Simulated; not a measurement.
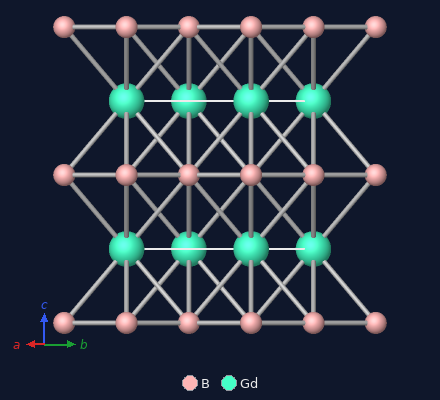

GdB2 (P6/mmm, No. 191): a calculation's starting geometry.

```
B Gd
1.0
     3.31500    0.00000    0.00000
    -1.65750    2.87087    0.00000
     0.00000    0.00000    3.93600
B Gd
2 1
Direct
  0.33333 0.66667 0.50000
  0.66667 0.33333 0.50000
  0.00000 0.00000 0.00000
```

> What will a HAADF-like image along [210] show? Simulated incoherent Z contrast: every atom adds Z^1.7 spread by a probe of 0.99 Å full width; channelling and multiple scattering are left out. The probe carries 25 % of its weight in a tail 2.5 times as wide. The display is stretched by a gamma of 0.8; percentages refer to the linear signal. Shot noise and a slight drift were added.

The columns repeat on a rectangular net of 1.66 × 3.94 Å (plane group p2mm). The brightest columns hold 1 Gd per repeat. The B columns make no clear peak of their own: they are too faint or too near a brighter column. The shortest distance between visible columns is 1.66 Å in projection (between Gd columns). Along the beam the structure repeats every 5.74 Å (by the cell; the image doesn't show it).

| column | atoms along the beam per repeat | peak brightness |
| --- | --- | --- |
| Gd | 1 Gd | 100 % |
| B | 2 B | <5 % |

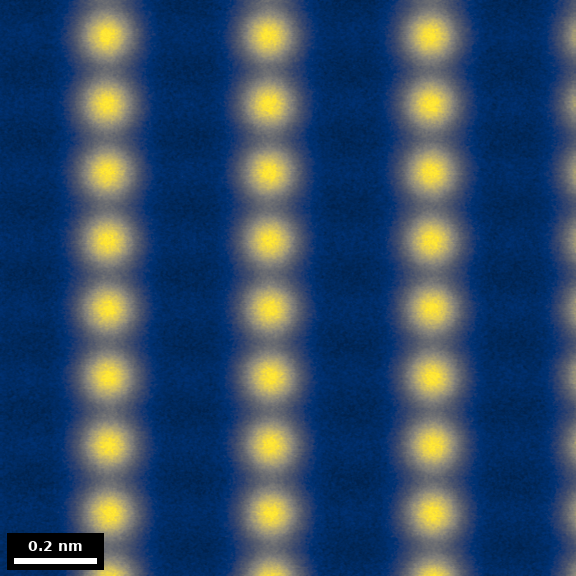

The simulated image.

Timing: the run behind this (6 atoms in its input) took 3.6 s of wall time on 2 threads (processor not recorded). The program was a development build.
